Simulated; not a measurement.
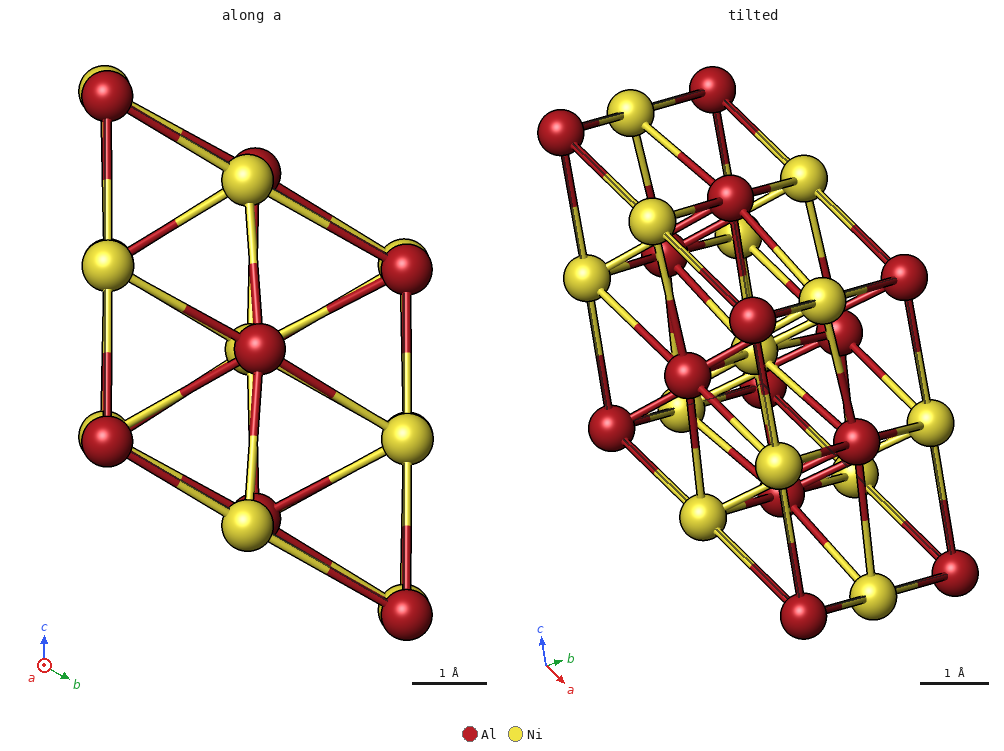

Structure drawing (ball-and-stick), viewed along the a axis and slightly off an axis. The frame is the simulation cell; atoms at its boundary are shown with their periodic copies.

Full input:
```yaml
crystal:
  lattice:
    - [4.0426561742, 0.0, -2.8694088109]
    - [-4.0426561742, 0.0, -2.8694088109]
    - [0.0, 4.0426995766, 2.8694088109]
  atoms:
    - { symbol: Al, position: [0.4973608948, 0.5003265726, 0.0140763439] }
    - { symbol: Al, position: [0.0100699342, 0.5158704328, 0.5130831651] }
    - { symbol: Al, position: [0.5275708415, 0.0092864385, 0.5045226316] }
    - { symbol: Al, position: [-0.0028327297, 0.0062875918, -0.0102221568] }
    - { symbol: Ni, position: [1.0018101691, 1.0086784358, 0.4999598383] }
    - { symbol: Ni, position: [0.4832794734, 0.9976550384, -0.0007881524] }
    - { symbol: Ni, position: [0.9878736596, 0.475124446, -0.0181122483] }
    - { symbol: Ni, position: [0.494867757, 0.4867710441, 0.4974805786] }
basis:
  ecutwfc: 420
kpoints:
  mp_grid: { grid: [8, 8, 8] }
hamiltonian:
  xc: pbesol
scf:
  occupations: { method: gaussian, width: 0.15 }
output:
  forces: true
  stress: true
  eigenvalues: true
  write_density: true
  write_potential: true
  elf: true
  volumetric_format: npy
```
Run as:
```sh
dft run input.yaml --threads 2 --pin off --max-ram 5120MiB --backend cpu --events-out ev --progress --plain --runs-dir out
```

All computed values are from the program, DFT PBEsol, scalar-relativistic, plane waves, PAW. Settings: a kinetic-energy cutoff of 420 eV, the zone sampled with 8×8×8 points, Gaussian smearing of 0.15 eV, no spin polarisation (a spin-restricted run, not always the ground state).

Question: Does it come out as a metal, or with a gap?

Answer: No gap: in this calculation bands cross the Fermi level.

Question: State the hydrostatic pressure.

Answer: The computed pressure is 1.5 GPa (compressed: it would expand).

It goes back to a structure listed in the Materials Project. The cell was then strained or its atoms displaced on purpose. It was run through an electronic-structure code as a DFT input.

At this level of theory the run's own cell isn't at rest (forces up to 1.5 eV/Å), so its distances can differ from those at equilibrium, the more so the softer the solid.

Timing: the PBEsol single point behind this (8 atoms in its input) needed 32 s of wall time on 2 threads of Intel Xeon 6975P-C (Granite Rapids), with a peak memory of 1 GiB. The host was shared with other jobs. The program was a development build.
